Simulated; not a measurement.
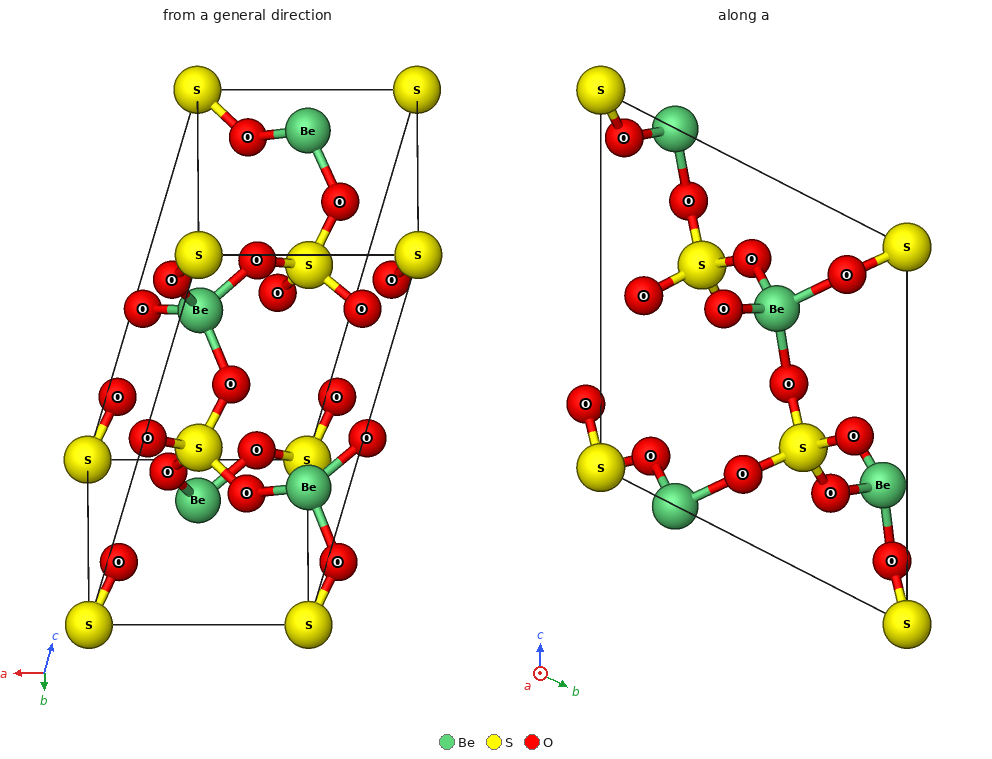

The crystal in a ball-and-stick representation, seen from a general direction and along the a axis. The unit cell is drawn as a box.

Unit-cell dimensions: a = 4.49 Å, b = 6.90 Å, c = 7.89 Å, α = 115.92°, β = 106.52°, γ = 90.00°.

Treated as bonds: Be–O up to 2.06 Å, O–S up to 1.98 Å (cut-off distances).

The composition is BeSO₄.

**Give the coordination environment of O.**

One Be and one S in a bent arrangement (about 1.6 to 1.7 Å to Be, 1.4 to 1.5 Å to S).

**To which atoms is each S bonded?**

Each S has four O in a tetrahedral arrangement at about 1.4 to 1.5 Å.

**Is the bonded network molecular, chain-like, layered or three-dimensional?**

The bonds build a three-dimensional framework.

It derives from a structure as deposited in the Crystallography Open Database. The cell is a frame of a molecular-dynamics run on it. It was the input of a calculation with the program.

At this level of theory the cell isn't at rest (force components up to 2.4 eV/Å), so its distances can differ from those at equilibrium, the more so the softer the solid.
